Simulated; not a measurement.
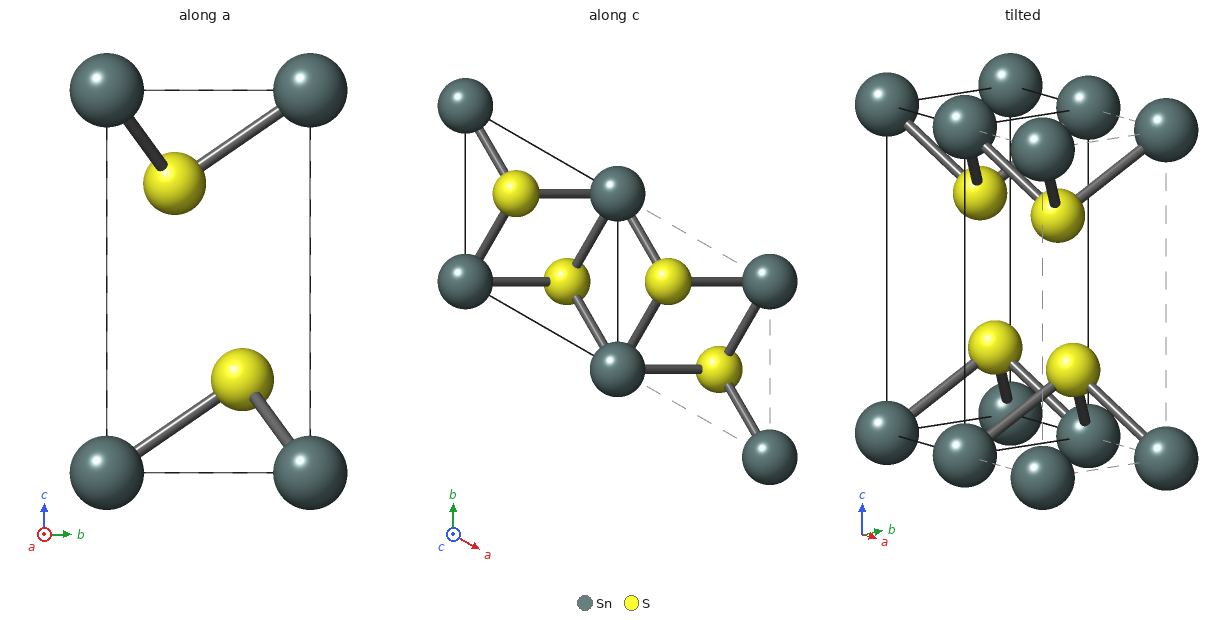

The crystal in a ball-and-stick representation, seen along the a axis, along the c axis and slightly off an axis. The drawing covers 2×1×1 cells, and the solid lines enclose one conventional unit cell.

- It has the composition SnS₂.
- The atoms follow space group P-3m1 (No. 164); the Bravais lattice is primitive hexagonal.
- Type of structure: cadmium iodide (CdI₂, 1T) type.
- Content of the cell: 1 Sn, 2 S (Z = 1).
- Each Sn has six S in an octahedral arrangement. The neighbours of S are three Sn in a trigonal pyramidal arrangement.
- The contacts within bonding distance build SnS2 layers parallel to (001).

The starting point was a structure based on an entry of the Crystallography Open Database. The cell was then strained or its atoms displaced on purpose. It was run through an electronic-structure code as a DFT input.

The HSE06 single point behind this (3 atoms in its input) needed 44 s (wall time) on 4 threads of Intel Xeon Platinum 8488C (Sapphire Rapids), with a peak memory of 1.8 GiB. The host was shared, and the program was a development build.
